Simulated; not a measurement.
**Energy of SiO2 along an even scaling of the cell**

System: SiO2 (P4₁2₁2, 12 atoms in the cell).
Method: Kohn-Sham DFT of a periodic cell, PBE, built-in PAW, no spin polarisation.

The 5 runs differ only in the geometry, by an even scaling of the cell at fixed fractional positions. The structure derives from an entry of the Crystallography Open Database.

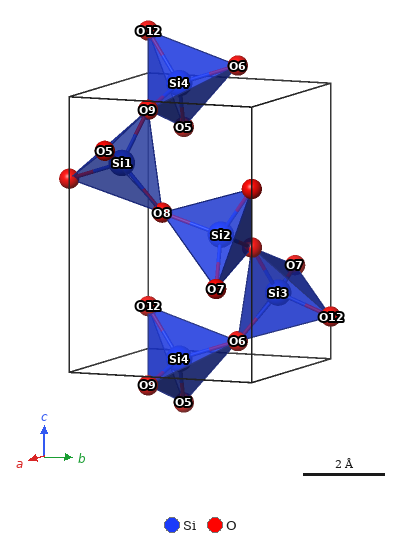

Figure 1. The structure of run 3 (polyhedral view of the cell of the calculation, seen slightly off an axis; polyhedra are completed across the faces of the cell; atoms are numbered from 1 in the order of the input).

**Input of run 3**
```yaml
crystal:
  lattice:
    - [4.9485627509, 0.0, 0.0]
    - [0.0, 4.9485627509, 0.0]
    - [0.0, 0.0, 6.9162670483]
  atoms:
    - { symbol: Si, position: [0.79897, 0.20103, 0.75] }
    - { symbol: Si, position: [0.70103, 0.70103, 0.5] }
    - { symbol: Si, position: [0.20103, 0.79897, 0.25] }
    - { symbol: Si, position: [0.29897, 0.29897, 0.0] }
    - { symbol: O, position: [0.10347, 0.23989, 0.82187] }
    - { symbol: O, position: [0.26011, 0.60347, 0.07187] }
    - { symbol: O, position: [0.89653, 0.76011, 0.32187] }
    - { symbol: O, position: [0.73989, 0.39653, 0.57187] }
    - { symbol: O, position: [0.60347, 0.26011, 0.92813] }
    - { symbol: O, position: [0.76011, 0.89653, 0.67813] }
    - { symbol: O, position: [0.39653, 0.73989, 0.42813] }
    - { symbol: O, position: [0.23989, 0.10347, 0.17813] }
hamiltonian:
  xc: pbe
  pseudopotentials: { kind: paw }
kpoints:
  mp_grid: { grid: [6, 6, 4] }
scf:
  occupations: { method: fermi_dirac, width: 0.05 }
output:
  forces: true
  stress: true
  eigenvalues: true
```

Command:
```bash
dft run input.yaml --threads 4 --pin off --max-ram 11264MiB --backend cpu --events-out ev --progress --plain --runs-dir out
```

Run 2 differs from it as follows:
```diff
-    - [4.9485627509, 0.0, 0.0]
-    - [0.0, 4.9485627509, 0.0]
-    - [0.0, 0.0, 6.9162670483]
+    - [4.9146674217, 0.0, 0.0]
+    - [0.0, 4.9146674217, 0.0]
+    - [0.0, 0.0, 6.8688938694]
```

**Results, with one run withheld**

```tsv
run	volume per atom (Å³)	free energy per atom, from the lowest run given (meV)	pressure (GPa)	gap on the mesh (eV)
1	13.538	77.09	19.13	6.07
2	13.826	?	?	?
3	14.114	24.95	10.16	5.87
4	14.402	10.22	6.29	5.76
5	14.978	0.00	−0.39	5.53
```

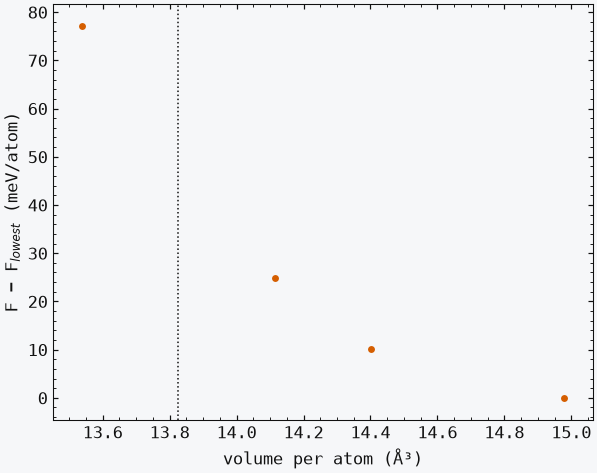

Figure 2. Free energy per atom of the runs given; the dotted line marks run 2.

Fit the runs given and predict run 2.

A quadratic polynomial in V^(−2/3) (the Birch–Murnaghan form), fitted to the 4 runs given, misses them by under 0.01 meV per atom. With x = V^(−2/3) − 0.17020 Å⁻², it reads F = 17.562 + 6582.3 x + 6.1517e+05 x² (meV per atom). At run 2 it gives 46.99 meV per atom, and the run itself gives 46.99. The slope of the fit gives a pressure −dF/dV of 14.43 GPa there, and the run prints 14.43 GPa. The fit has its minimum at 14.941 Å³ per atom, where V d²F/dV² gives 159 GPa. Cell shape and fractional positions are held, so this is the stiffness under even scaling; the relaxed bulk modulus wasn't computed. The gap on the mesh goes, without turning, from 6.07 eV in run 1 to 5.53 eV in run 5; run 2 has 5.97 eV. These are gaps of this functional on this mesh, which can miss the band edges; they aren't the measured gap.

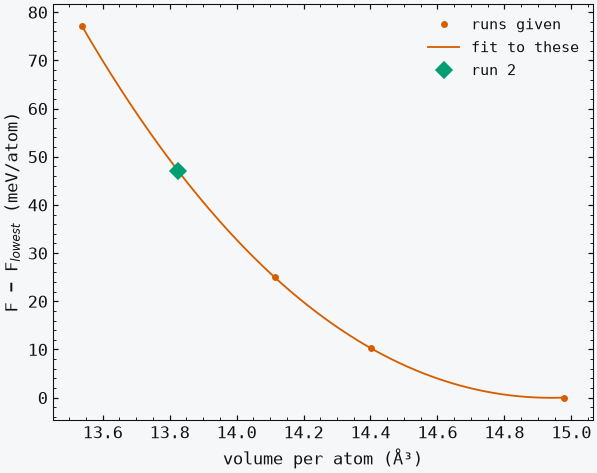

Figure 3. The fit and the withheld run.

**Output, shortened to warnings, some set-up lines, iterations and results (run 2)**
```
Basis set: ecut = 420 eV, 3267 PW (Γ), exchange–correlation on 72×72×96 points (8 copies of the dense FFT grid, shifted against one another)
Symmetry: 8 space group operations
k-points: 30 of 144 (time reversal used)
Initial density: superposition of atomic densities (neutral atoms: chi_scale 0, normalization atom), corrected by the library's trained network
[...]
SCF iter   1: F=—  HF=-7095.804220 eV  |F-HF|=—  |Δ(HF+E_count)|=         —  Δρ=1.01e-3  dr2=4.31e-4  ethr=1.77e-3  ⟨swp⟩=7.0  Hψ=7002  notcnv=0  defer=43
SCF iter   2: F=—  HF=-7095.807305 eV  |F-HF|=—  |Δ(HF+E_count)|=   3.09e-3  Δρ=5.63e-4  dr2=1.53e-4  ethr=6.74e-7  ⟨swp⟩=2.8  Hψ=2615  notcnv=0  defer=79
SCF iter   3: F=—  HF=-7095.808245 eV  |F-HF|=—  |Δ(HF+E_count)|=   9.40e-4  Δρ=2.35e-4  dr2=5.71e-5  ethr=2.40e-7  ⟨swp⟩=2.0  Hψ=2123  notcnv=0  defer=18
SCF iter   4: F=—  HF=-7095.808714 eV  |F-HF|=—  |Δ(HF+E_count)|=   4.69e-4  Δρ=4.95e-5  dr2=2.22e-6  ethr=8.92e-8  ⟨swp⟩=2.0  Hψ=1883  notcnv=0  defer=18
SCF iter   5: F=—  HF=-7095.808715 eV  |F-HF|=—  |Δ(HF+E_count)|=   1.95e-6  Δρ=1.75e-5  dr2=2.72e-7  ethr=3.47e-9  ⟨swp⟩=2.7  Hψ=2357  notcnv=0  defer=18
SCF iter   6: F=-7095.808716 eV  HF=-7095.808716 eV  |F-HF|=5.11e-9  |Δ(HF+E_count)|=   5.41e-7  Δρ=1.58e-6  dr2=3.00e-9  ethr=1.56e-10  ⟨swp⟩=10.0  Hψ=5676  notcnv=0
SCF 1 converged in 6 iterations: F = -7095.808716 eV  dr2 = 3.00e-9
SCF converged after 6 iterations
Free energy (F): -7095.808716 eV
Harris-Foulkes:  -7095.808716 eV  (|F-HF|=5.11e-9)
Internal energy: -7095.808716 eV  (E = F + TS)
E sigma→0 (E₀):  -7095.808716 eV
Fermi energy:    4.703668 eV
--- Per-component energies (eV) ---
  E_band       = -342.601327
  E_kinetic    = 1626.088640
  E_local      = -4514.656829  (includes V_loc(G=0)·N_el)
  E_nonlocal   = 485.931431
  E_hartree    = 1661.598410
  E_xc         = -821.080216
  E_vxc        = -953.464201  (∫ρ·V_xc dr)
  E_paw        = -3328.072106  (= ΣΔE_a)
  E_vpaw       = -309.717684  (= ΣTr[D̂ρ^β])
  E_aug_tail   = 0.020954  (compensation charges beyond the density's cutoff)
  E_ewald      = -2205.639000
  E_smearing   = -0.000000  (= −TS)
  E_closure    = 0.000000  (closes the sum)
  Σ components = -7095.808716   (vs F -7095.808716, Δ=0.00e0)
--- Forces (eV/Å), atoms counted from 1 ---
  atom   1  Si     0.13720594    -0.13720594    -0.00000000
  atom   2  Si    -0.13720594    -0.13720594     0.00000000
  atom   3  Si    -0.13720594     0.13720594    -0.00000000
  atom   4  Si     0.13720594     0.13720594     0.00000000
  atom   5  O      0.36940925    -0.13250756    -0.77143934
  atom   6  O      0.13250756     0.36940925    -0.77143934
  atom   7  O     -0.36940925     0.13250756    -0.77143934
  atom   8  O     -0.13250756    -0.36940925    -0.77143934
  atom   9  O      0.36940925     0.13250756     0.77143934
  atom  10  O      0.13250756    -0.36940925     0.77143934
  atom  11  O     -0.36940925    -0.13250756     0.77143934
  atom  12  O     -0.13250756     0.36940925     0.77143934
  max |Σ_I F_I| component: 6.66e-16 eV/Å
--- Stress (GPa, compression-positive) ---
       14.145692       0.000000      -0.000000
        0.000000      14.145692      -0.000000
       -0.000000      -0.000000      14.986694
  P = ⅓ Tr σ = 14.4260 GPa (144.260 kbar)
```

Time and hardware: 5 timed runs behind this (PBE single point; inputs of 12 atoms) took 4.3 to 5.7 s of wall time each (median 5.1 s), on 4 threads of AMD EPYC 7R13 (Zen 3). The hosts were shared with other jobs. The program was a development build.
